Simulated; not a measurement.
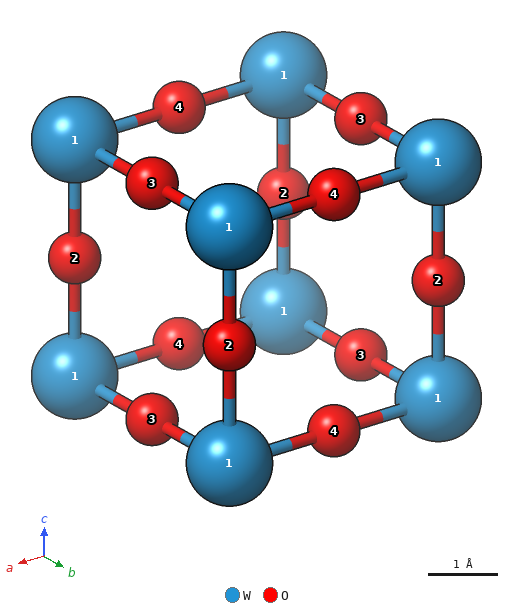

Reference structure: a crystal of WO$_{3}$ (built on the database structure type) at its r2SCAN-relaxed geometry. A ball-and-stick model of the cell of the calculation, seen from a free direction.

Computed with DFT, HSE06, plane waves, PAW. Settings: plane-wave cutoff 420 eV; k-point mesh 4 × 4 × 4; occupations fixed; no spin polarisation.

Now this is done to it. All lengths are scaled by −2.1 % (volume −6.1 %). The atoms were relaxed with r2SCAN under that strain, and this is a single point on that geometry.

Input
```yaml
crystal:
  lattice:
    - [3.7182237492, 0.0, 0.0]
    - [0.0, 3.7182237492, 0.0]
    - [0.0, 0.0, 3.7182237492]
  atoms:
    - { symbol: W, position: [0.0, 0.0, 0.0] }
    - { symbol: O, position: [0.0, 0.0, 0.5] }
    - { symbol: O, position: [0.0, 0.5, 0.0] }
    - { symbol: O, position: [0.5, 0.0, 0.0] }
kpoints:
  mp_grid: { grid: [4, 4, 4] }
  band_path:
    path: [[0.0, 0.0, 0.0], [0.0, 0.5, 0.0], [0.5, 0.5, 0.0], [0.5, 0.5, 0.5]]
    npoints: 1
hamiltonian:
  xc: hse06
scf:
  occupations: { method: fixed }
  n_extra_bands: 5
output:
  forces: true
  stress: true
  eigenvalues: true
```

Run as
```bash
dft run input.yaml --threads 4 --pin off --max-ram 4608MiB --backend cpu --events-out ev --progress --plain --runs-dir out
```

Q: Predict the response.

A: It costs 30.0 meV per atom. The pressure goes from −2.9 to 15.5 GPa. All forces vanish by symmetry. The band gap: 1.68 eV before, 1.81 eV after. Among the bonded contacts that change: O–W 1.898 → 1.859 Å. The space group stays Pm-3m (No. 221).

Drawn alike, the variant:

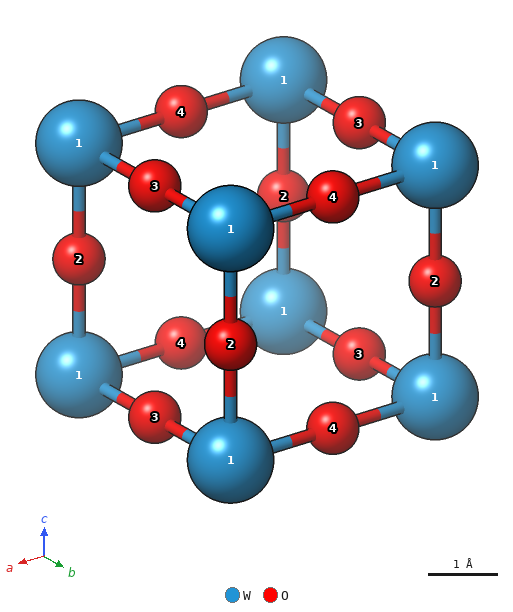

Timing: of two timed runs behind this (HSE06 single point; inputs of 4 atoms), the shorter needed 13 s of wall time and the longer 17 s, on 4 threads of Intel Xeon Platinum 8259CL (Skylake/Cascade Lake). The hosts were shared, and the program was a development build.
